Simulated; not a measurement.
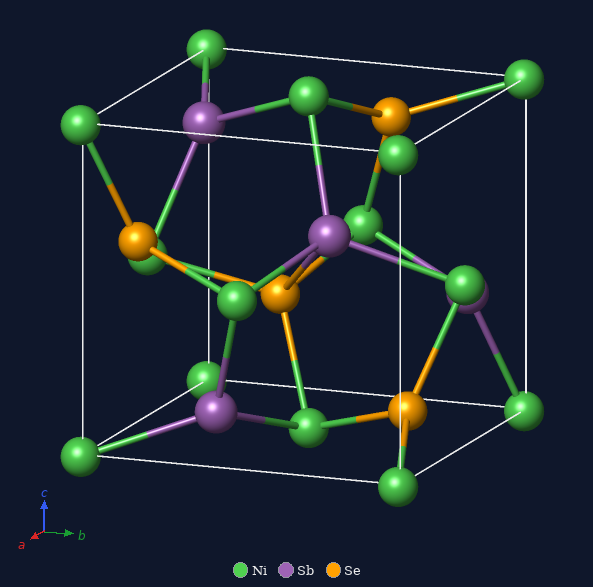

The image is a ball-and-stick drawing of a crystal, viewed slightly off an axis. The lines enclose the conventional unit cell; boundary atoms appear with their images.

Pairs joined by sticks: Ni–Sb up to 3.24 Å, Ni–Se up to 3.11 Å, Sb–Se up to 3.00 Å (cut-off distances).

The composition is NiSbSe.

**What is the coordination of Sb?**

Each Sb has three Ni and one Se in a distorted tetrahedral arrangement.

**Is the bonded network molecular, chain-like, layered or three-dimensional?**

The bonds build a three-dimensional framework.

Origin of the cell: a structure as deposited in the Crystallography Open Database. The atoms were relaxed in a fixed cell with DFT PBE, scalar-relativistic, plane waves, PAW.

The PBE relaxation behind this (12 atoms in its input) took 2.7 min of wall time on 2 threads of Arm Neoverse V2. The host was shared, and the program was a development build.
